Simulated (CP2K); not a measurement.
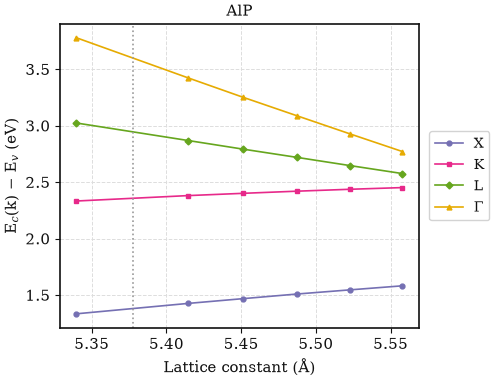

Lowest conduction level at each named k point, counted from the valence-band top at Γ. One run is left out (dotted line).

System: zincblende AlP, space group F-43m (No. 216), 2 atoms in the primitive cell. The cell is scaled uniformly. CP2K; PBEsol, POTENTIAL_UZH P GTH-PBE-q5, Al GTH-PBE-q3; TZVP-MOLOPT-PBE-GTH basis, no spin polarisation, no spin-orbit coupling, 8×8×8 k mesh, Fermi-Dirac smearing of 0.05 eV.

| cell | X (eV) | K (eV) | L (eV) | Γ (eV) |
| --- | --- | --- | --- | --- |
| a = 5.340 Å | 1.33 | 2.33 | 3.02 | 3.78 |
| a = 5.414 Å | 1.42 | 2.38 | 2.87 | 3.42 |
| a = 5.451 Å | 1.47 | 2.40 | 2.79 | 3.25 |
| a = 5.487 Å | 1.51 | 2.42 | 2.72 | 3.09 |
| a = 5.523 Å | 1.55 | 2.44 | 2.65 | 2.93 |
| a = 5.558 Å | 1.58 | 2.45 | 2.58 | 2.77 |

**Estimate the values at a = 5.377 Å.**

Fits through the other points against the logarithm of the volume give 1.38 eV at X, 2.36 eV at K, 2.94 eV at L and 3.60 eV at Γ (straight lines). The run itself gives 1.38, 2.36, 2.94 and 3.60 eV, within 0.01 eV of the estimates.

**What are the deformation potentials dE/d ln V?**

Straight lines against ln V have slopes of +2.1 eV at X, +1.0 eV at K, −3.7 eV at L and −8.4 eV at Γ.

The potentials were made for another functional. The basis of atomic orbitals isn't converged, which shifts gaps and empty levels. LDA, GGA and most meta-GGA functionals understate gaps.

Time and hardware: 7 timed runs behind this (PBEsol single point; inputs of 2 atoms) took 18 to 29 s of wall time each (median 20 s), on one thread of Intel Xeon 6975P-C (Granite Rapids). Launch command of the longest: `OMP_NUM_THREADS=1 cp2k.psmp -i alp_scf.inp -o alp_scf.out`. The hosts were shared with other jobs.
